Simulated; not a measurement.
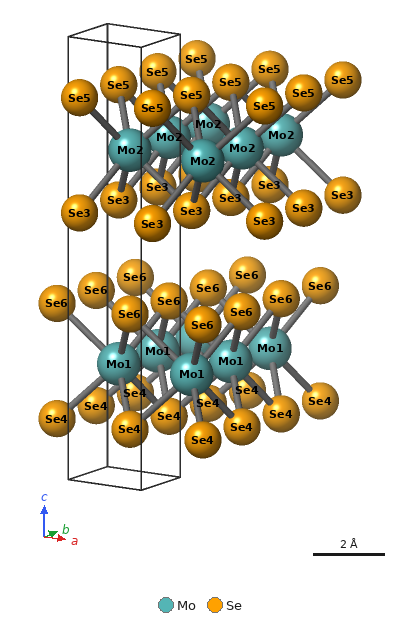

The input geometry (ball-and-stick view of the cell of the calculation, repeated 2 × 3 × 1, seen slightly off an axis; bonded neighbours outside the cell are drawn too; atoms are numbered from 1 in the order of the input). An atom can appear more than once, as a periodic image. Near neighbours in the periodic cell (some may lie outside the picture): Mo has 6 Se at 2.50 Å; Se has 3 Mo at 2.50 Å.

## MoSe2: phonon calculation

- system: MoSe2 (6 atoms in the cell)
- method: DFT, LDA, paw_fr, spin-orbit coupling

The structure derives from an entry of the Crystallography Open Database. The run did not end well. Figures and captions count atoms from 1; the log counts them from 0 in places.

Log
```
Warning: basis.ecutwfc = 400 eV is below the records' recommended 420 eV, and the density's cutoff is lower with it unless basis.ecutrho_ratio is high enough to keep the records' density cutoff: compare with a run at a higher cutoff
Engine: dft, aarch64-unknown-linux-gnu
Pseudopotentials: kind: paw_fr
Pseudopotential: Mo, paw_fr, valence charge 14, recommended cutoff 420 eV (normal), Mo.paw#standard-fr
Pseudopotential: Se, paw_fr, valence charge 16, recommended cutoff 420 eV (normal), Se.paw#standard-fr
Functional definition: SPW92
  exchange = slater_x
  correlation = pw_c
non-collinear run that drives no moment, with spin-orbit: no starting moment large enough to seed its density (crystal.atoms[].spin), no starting occupations that ask for one, no magnetisation constraint and no magnetic field, so the semilocal B_xc is pinned to zero
Crystal: 6 atoms, lattice volume = 116.441 Å³
Basis set: ecut = 400 eV, 2081 PW (Γ)
Bands: 112, of which v1, the nominal top of the filled ones, is band 92 counted from 1 (91 counted from 0)
Symmetry: 24 space group operations + 24 with time reversal
k-points: 14 of 72
Projection manifold: j_resolved (fully-relativistic pseudo-atomic orbitals)
Non-local potential: Mo, projectors of the file, l = 0: 3, l = 1: 4, l = 2: 4, l = 3: 2
Non-local potential: Se, projectors of the file, l = 0: 2, l = 1: 4, l = 2: 6, l = 3: 2
PAW form: soft (Blöchl's): semilocal exchange-correlation on the pseudo side does not see the compensation charge
PAW frozen core: Mo, regenerated for the run's functional, and the local potential with it (the file was generated under x = pbe(κ = 0.804, μ = 0.2195149727645171), c = pbe(β = 0.06672455060314922))
PAW frozen core: Se, regenerated for the run's functional, and the local potential with it (the file was generated under x = pbe(κ = 0.804, μ = 0.2195149727645171), c = pbe(β = 0.06672455060314922))
PAW one-centre angular grid: Mo, 590 points (default); XC on 64 Gauss nodes
PAW one-centre angular grid: Se, 590 points (default); XC on 64 Gauss nodes
Initial density: superposition of atomic densities (chi_scale 0.1, normalization cell, long waves kept (reshape's long-wave potential 0.08 eV rms))
Initial wavefunctions: pseudopotential atomic-orbital guess
Functional: x = slater, c = lda
SCF iter   1: F=—  HF=-31227.622489 eV  |F-HF|=—  |Δ(HF+E_count)|=         —  Δρ=4.30e-2  dr2=5.94e0  dr2_m=0.00e0 (ungated)  ethr=3.10e-3  |M|=0.00e0 ∫|m|=0.00e0 μB  |m|>n=0.0e0 m-floor=0.0e0 τ_xc=0.0e0  β_m=0.30  ⟨swp⟩=4.3  Hψ=2975  notcnv=0  defer=202
preconditioner: auto → Resta (q_TF=auto, 2.623 Å⁻¹)  ε∞=6.3  [insulator: Δε(μ)=0.714 eV  Ē_g=8.936 eV  n_scr=40 (ndim 8)  ℏωp=20.6 eV  f_vac=0.013  ε∞_Penn≈6.3]
spin=Noncollinear: Resta preconditioning applied to the charge; magnetization (m_x, m_y, m_z) channels mix plain (no charge-response kernel on spin).
SCF iter   2: F=—  HF=-31226.849481 eV  |F-HF|=—  |Δ(HF+E_count)|=   7.73e-1  Δρ=3.29e-2  dr2=2.88e0  dr2_m=0.00e0 (ungated)  ethr=3.10e-3  |M|=0.00e0 ∫|m|=0.00e0 μB  |m|>n=0.0e0 m-floor=0.0e0 τ_xc=0.0e0  β_m=0.65  ⟨swp⟩=1.9  Hψ=946  notcnv=0  defer=198
SCF iter   3: F=—  HF=-31226.039029 eV  |F-HF|=—  |Δ(HF+E_count)|=   8.10e-1  Δρ=9.56e-3  dr2=3.16e-1  dr2_m=0.00e0 (ungated)  ethr=3.10e-3  |M|=0.00e0 ∫|m|=0.00e0 μB  |m|>n=0.0e0 m-floor=0.0e0 τ_xc=0.0e0  β_m=0.57  ⟨swp⟩=2.1  Hψ=963  notcnv=0  defer=184
SCF iter   4: F=—  HF=-31225.997692 eV  |F-HF|=—  |Δ(HF+E_count)|=   4.13e-2  Δρ=3.57e-3  dr2=1.82e-2  dr2_m=0.00e0 (ungated)  ethr=3.43e-4  |M|=0.00e0 ∫|m|=0.00e0 μB  |m|>n=0.0e0 m-floor=0.0e0 τ_xc=0.0e0  β_m=0.78  ⟨swp⟩=2.0  Hψ=954  notcnv=0  defer=216
SCF iter   5: F=—  HF=-31225.994640 eV  |F-HF|=—  |Δ(HF+E_count)|=   3.05e-3  Δρ=8.07e-4  dr2=2.94e-3  dr2_m=0.00e0 (ungated)  ethr=1.98e-5  |M|=0.00e0 ∫|m|=0.00e0 μB  |m|>n=0.0e0 m-floor=0.0e0 τ_xc=0.0e0  β_m=0.89  ⟨swp⟩=2.0  Hψ=974  notcnv=0  defer=224
SCF iter   6: F=—  HF=-31225.994327 eV  |F-HF|=—  |Δ(HF+E_count)|=   3.13e-4  Δρ=2.54e-4  dr2=1.25e-4  dr2_m=0.00e0 (ungated)  ethr=3.20e-6  |M|=0.00e0 ∫|m|=0.00e0 μB  |m|>n=0.0e0 m-floor=0.0e0 τ_xc=0.0e0  β_m=0.93  ⟨swp⟩=2.6  Hψ=1178  notcnv=0  defer=222
SCF iter   7: F=—  HF=-31225.994342 eV  |F-HF|=—  |Δ(HF+E_count)|=   1.48e-5  Δρ=8.21e-5  dr2=8.59e-6  dr2_m=0.00e0 (ungated)  ethr=1.35e-7  |M|=0.00e0 ∫|m|=0.00e0 μB  |m|>n=0.0e0 m-floor=0.0e0 τ_xc=0.0e0  β_m=0.79  ⟨swp⟩=2.0  Hψ=1310  notcnv=0  defer=182
SCF iter   8: F=—  HF=-31225.994313 eV  |F-HF|=—  |Δ(HF+E_count)|=   2.87e-5  Δρ=3.04e-5  dr2=9.64e-7  dr2_m=0.00e0 (ungated)  ethr=9.34e-9  |M|=0.00e0 ∫|m|=0.00e0 μB  |m|>n=0.0e0 m-floor=0.0e0 τ_xc=0.0e0  β_m=0.90  ⟨swp⟩=2.0  Hψ=1310  notcnv=0  defer=180
SCF iter   9: F=—  HF=-31225.994242 eV  |F-HF|=—  |Δ(HF+E_count)|=   7.13e-5  Δρ=5.26e-6  dr2=4.42e-8  dr2_m=0.00e0 (ungated)  ethr=1.05e-9  |M|=0.00e0 ∫|m|=0.00e0 μB  |m|>n=0.0e0 m-floor=0.0e0 τ_xc=0.0e0  β_m=0.95  ⟨swp⟩=2.0  Hψ=1263  notcnv=0  defer=180
SCF iter  10: F=—  HF=-31225.994242 eV  |F-HF|=—  |Δ(HF+E_count)|=   1.31e-9  Δρ=1.12e-6  dr2=1.34e-9  dr2_m=0.00e0 (ungated)  ethr=4.80e-11  |M|=0.00e0 ∫|m|=0.00e0 μB  |m|>n=0.0e0 m-floor=0.0e0 τ_xc=0.0e0  β_m=0.97  ⟨swp⟩=2.0  Hψ=1310  notcnv=0  defer=180
SCF iter  11: F=—  HF=-31225.994242 eV  |F-HF|=—  |Δ(HF+E_count)|=  2.95e-10  Δρ=2.31e-7  dr2=9.84e-11  dr2_m=0.00e0 (ungated)  ethr=1.45e-12  |M|=0.00e0 ∫|m|=0.00e0 μB  |m|>n=0.0e0 m-floor=0.0e0 τ_xc=0.0e0  β_m=0.99  ⟨swp⟩=2.0  Hψ=1310  notcnv=0  defer=180
SCF iter  12: F=-31225.994242 eV  HF=-31225.994242 eV  |F-HF|=0.00e0  |Δ(HF+E_count)|=  7.28e-12  Δρ=6.29e-8  dr2=5.93e-12  dr2_m=0.00e0 (ungated)  ethr=1.00e-12  |M|=0.00e0 ∫|m|=0.00e0 μB  |m|>n=0.0e0 m-floor=0.0e0 τ_xc=0.0e0  ⟨swp⟩=11.8  Hψ=3603  notcnv=0
SCF 1 converged in 12 iterations: F = -31225.994242 eV  dr2 = 5.93e-12
  greatest PAW one-centre occupation: 0.999 electrons in one spin orbital (limit 2), on the Se atom at site 3 (counted from 0), in its partial waves of l = 2
Symmetry: 1 space group operations + 1 with time reversal
k-points: 40 of 72 (time reversal used)
Projection manifold: j_resolved (fully-relativistic pseudo-atomic orbitals)
Initial density: handed on by an earlier stage of this run
Initial wavefunctions: pseudopotential atomic-orbital guess (no wavefunctions were taken with the density)
iter 1 solved again at ethr=8.32e-8 eV; its pass at ethr=3.10e-3 eV (dr2=7.66e-5 eV) is discarded
SCF iter   1: F=—  HF=-31225.994260 eV  |F-HF|=—  |Δ(HF+E_count)|=         —  Δρ=1.52e-4  dr2=5.45e-5  dr2_m=0.00e0 (ungated)  ethr=8.32e-8  |M|=0.00e0 ∫|m|=0.00e0 μB  |m|>n=0.0e0 m-floor=0.0e0 τ_xc=0.0e0  β_m=0.30  ⟨swp⟩=3.1  Hψ=26615  notcnv=0  defer=638
preconditioner: auto → Resta (q_TF=auto, 2.623 Å⁻¹)  ε∞=6.5  [insulator: Δε(μ)=0.750 eV  Ē_g=8.807 eV  n_scr=40 (ndim 8)  ℏωp=20.6 eV  f_vac=0.027  ε∞_Penn≈6.5]
spin=Noncollinear: Resta preconditioning applied to the charge; magnetization (m_x, m_y, m_z) channels mix plain (no charge-response kernel on spin).
SCF iter   2: F=—  HF=-31225.994255 eV  |F-HF|=—  |Δ(HF+E_count)|=   4.62e-6  Δρ=1.02e-4  dr2=1.04e-5  dr2_m=0.00e0 (ungated)  ethr=5.92e-8  |M|=0.00e0 ∫|m|=0.00e0 μB  |m|>n=0.0e0 m-floor=0.0e0 τ_xc=0.0e0  β_m=0.44  ⟨swp⟩=2.0  Hψ=4401  notcnv=0  defer=609
SCF iter   3: F=—  HF=-31225.994254 eV  |F-HF|=—  |Δ(HF+E_count)|=   1.49e-6  Δρ=4.53e-5  dr2=1.23e-6  dr2_m=0.00e0 (ungated)  ethr=1.13e-8  |M|=0.00e0 ∫|m|=0.00e0 μB  |m|>n=0.0e0 m-floor=0.0e0 τ_xc=0.0e0  β_m=0.63  ⟨swp⟩=2.0  Hψ=4732  notcnv=0  defer=528
SCF iter   4: F=—  HF=-31225.994175 eV  |F-HF|=—  |Δ(HF+E_count)|=   7.89e-5  Δρ=6.13e-6  dr2=3.09e-8  dr2_m=0.00e0 (ungated)  ethr=1.33e-9  |M|=0.00e0 ∫|m|=0.00e0 μB  |m|>n=0.0e0 m-floor=0.0e0 τ_xc=0.0e0  β_m=0.65  ⟨swp⟩=2.0  Hψ=5804  notcnv=0  defer=518
SCF iter   5: F=—  HF=-31225.994175 eV  |F-HF|=—  |Δ(HF+E_count)|=   3.27e-9  Δρ=2.16e-6  dr2=5.26e-9  dr2_m=0.00e0 (ungated)  ethr=3.36e-11  |M|=0.00e0 ∫|m|=0.00e0 μB  |m|>n=0.0e0 m-floor=0.0e0 τ_xc=0.0e0  β_m=0.68  ⟨swp⟩=2.0  Hψ=7608  notcnv=0  defer=518
SCF iter   6: F=—  HF=-31225.994175 eV  |F-HF|=—  |Δ(HF+E_count)|=  2.58e-10  Δρ=9.13e-7  dr2=1.45e-9  dr2_m=0.00e0 (ungated)  ethr=5.72e-12  |M|=0.00e0 ∫|m|=0.00e0 μB  |m|>n=0.0e0 m-floor=0.0e0 τ_xc=0.0e0  β_m=0.69  ⟨swp⟩=2.0  Hψ=7482  notcnv=0  defer=518
SCF iter   7: F=—  HF=-31225.994175 eV  |F-HF|=—  |Δ(HF+E_count)|=  7.28e-11  Δρ=4.23e-7  dr2=3.68e-10  dr2_m=0.00e0 (ungated)  ethr=1.58e-12  |M|=0.00e0 ∫|m|=0.00e0 μB  |m|>n=0.0e0 m-floor=0.0e0 τ_xc=0.0e0  β_m=0.69  ⟨swp⟩=2.0  Hψ=4990  notcnv=0  defer=518
SCF iter   8: F=-31225.994175 eV  HF=-31225.994175 eV  |F-HF|=0.00e0  |Δ(HF+E_count)|=  1.82e-11  Δρ=1.32e-7  dr2=2.67e-11  dr2_m=0.00e0 (ungated)  ethr=1.00e-12  |M|=0.00e0 ∫|m|=0.00e0 μB  |m|>n=0.0e0 m-floor=0.0e0 τ_xc=0.0e0  ⟨swp⟩=3.0  Hψ=16001  notcnv=0
SCF 2 converged in 8 iterations: F = -31225.994175 eV  dr2 = 2.67e-11
  greatest PAW one-centre occupation: 0.999 electrons in one spin orbital (limit 2), on the Se atom at site 5 (counted from 0), in its partial waves of l = 2
Symmetry: 2 space group operations + 2 with time reversal
k-points: 26 of 72 (time reversal used)
Projection manifold: j_resolved (fully-relativistic pseudo-atomic orbitals)
```

This output came from the following input.

Input file
```yaml
crystal:
  lattice:
    - [3.2484086601, 0.0, 0.0]
    - [-1.62420433005, 2.81320442152, 0.0]
    - [0.0, 0.0, 12.74192931116]
  atoms:
    - { symbol: Mo, position: [0.333333333333, 0.666666666667, 0.25] }
    - { symbol: Mo, position: [0.666666666667, 0.333333333333, 0.75] }
    - { symbol: Se, position: [0.333333333333, 0.666666666667, 0.619924630515] }
    - { symbol: Se, position: [0.666666666667, 0.333333333333, 0.119924630515] }
    - { symbol: Se, position: [0.333333333333, 0.666666666667, 0.880075369485] }
    - { symbol: Se, position: [0.666666666667, 0.333333333333, 0.380075369485] }
kpoints:
  mp_grid: { grid: [6, 6, 2] }
scf:
  occupations: { method: fixed }
hamiltonian:
  xc: lda
  pseudopotentials: { kind: paw_fr }
phonons:
  supercell: [1, 1, 1]
basis:
  ecutwfc: "400 eV"
magnetization:
  noncollinear: true
  spin_orbit: true
```

Run as:
```bash
dft run input.yaml --threads 2 --pin off --max-ram 6144MiB --backend cpu --events-out ev --progress --plain --runs-dir out
```

Outcome

| quantity | value |
| --- | --- |
| outcome | stopped at the time limit |
| space group (tolerance 0.01 Å) | P6₃/mmc (194) |
| hardware | 2 threads of Arm Neoverse V2, 24 GiB of memory available, shared host |
| wall time | 2 min (CPU time 4 min) |
| peak memory | 1.2 GiB |

Settings chosen away from the usual ones: basis.ecutwfc = "400 eV", hamiltonian.pseudopotentials = {"kind": "paw_fr"}, magnetization = {"noncollinear": true, "spin_orbit": true}. The run was cut off by its time limit, so the output is incomplete. Warnings of the run: the cutoff is below the recommended one.
